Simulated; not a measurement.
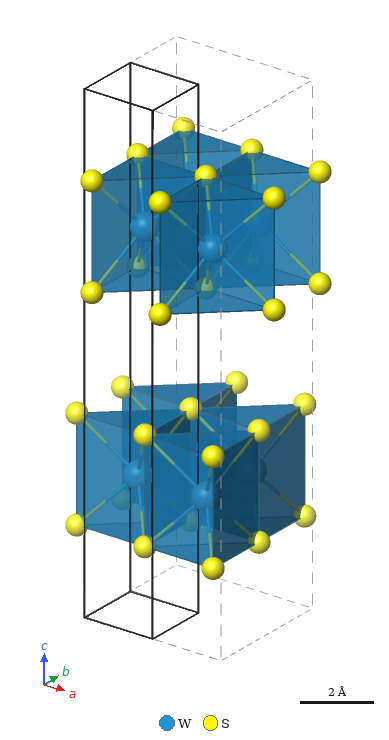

A polyhedral picture of a crystal structure, seen slightly off an axis. The structure is repeated 2×2×1 times; solid lines mark one unit cell. A few atoms beyond the faces are included.

WS$_{2}$, a = 3.06 Å, b = 3.18 Å, c = 15.02 Å, α = 90.00°, β = 90.00°, γ = 118.76°.

Setup: DFT PBE, scalar-relativistic, plane waves, PAW; plane waves to 420 eV, a 12×12×2 mesh of k-points, Gaussian smearing of 0.02 eV, no spin polarisation.

Predict the gap.

Answer. A semiconductor at this level, with a gap of 1.72 eV.

Give the pressure and its sign.

Answer. The computed pressure is 2.9 GPa (compressed: it would expand). The stress isn't hydrostatic: its largest component is 8.7 GPa in size.

Starting structure: a structure listed in the Materials Project. Later steps of the study changed the cell or its atoms. It was run through an electronic-structure code as a DFT input.

Timing: the run behind this (6 atoms in its input, 3 SCF iterations) needed 2.4 min of wall time on one thread of AMD EPYC (Zen 3), with a peak memory of 0.68 GiB. The host was shared, so the time is rough. The program was a development build.
